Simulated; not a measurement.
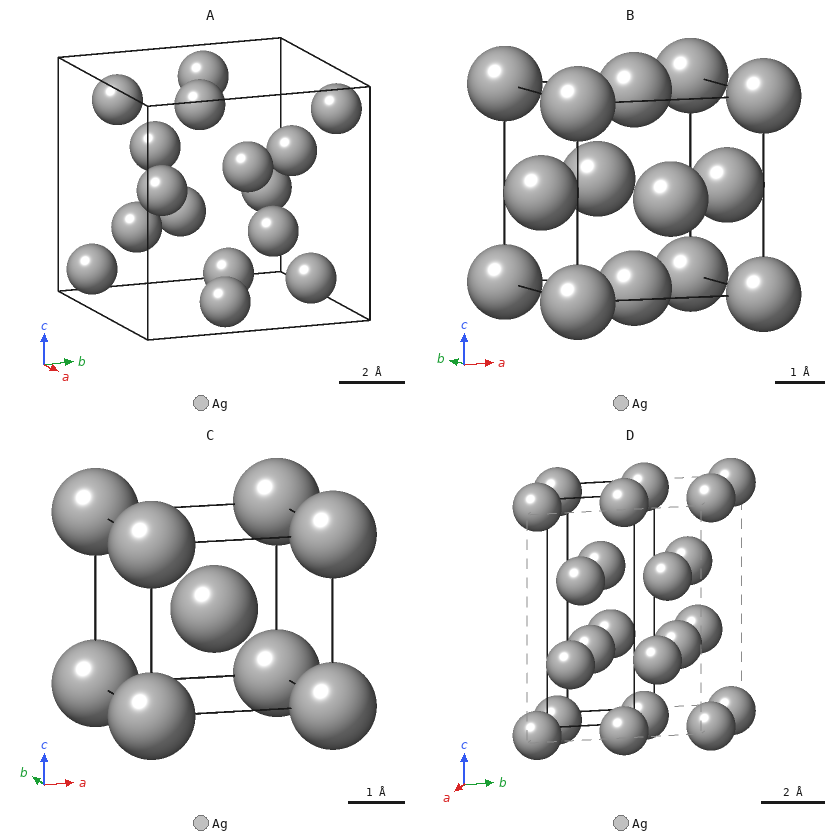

Four structures of Ag, each relaxed to rest (conventional cells in solid outline, small ones repeated, each panel with its own scale). Method: DFT PBE, scalar-relativistic, plane waves, PAW, without spin polarisation.

What are the structures shown?

A: 16 atoms a cell on a body-centred cubic lattice, Ia-3; B: face-centred cubic (Cu type), Fm-3m; C: 2 atoms a cell on a body-centred tetragonal lattice, I4/mmm; D: 3 atoms a cell on a primitive hexagonal lattice, P6_422.

Which of these is lowest in energy, and how far above it do the others lie?

B, then C (+31 meV/atom), D (+45 meV/atom) and A (+678 meV/atom), energies at zero smearing.

Collect the results in a table.

| panel | structure | E − E(lowest) (meV/atom) | volume (Å³/atom) | gap (eV) |
| --- | --- | --- | --- | --- |
| B | Fm-3m | 0 | 17.8 | metal |
| C | I4/mmm | 31 | 18.0 | metal |
| D | P6_422 | 45 | 18.1 | metal |
| A | Ia-3 | 678 | 25.1 | metal |

Some of these may be structure types tried for this composition rather than known phases, and the most stable form need not be among them. Gaps are taken on the k-mesh, the band path or extra points of each run.

Wall times: PBE single point (2 runs, 3 to 16 atoms), 11 s to 2.2 min each on 1 to 4 threads; PBE cell relaxation (2 runs, 3 to 8 atoms), 65 s to 2.5 min each on one thread. They ran on various Arm Neoverse and Intel Xeon processors (where recorded). Each time covers all that its run computed. Some hosts were shared with other jobs. The program was a development build.
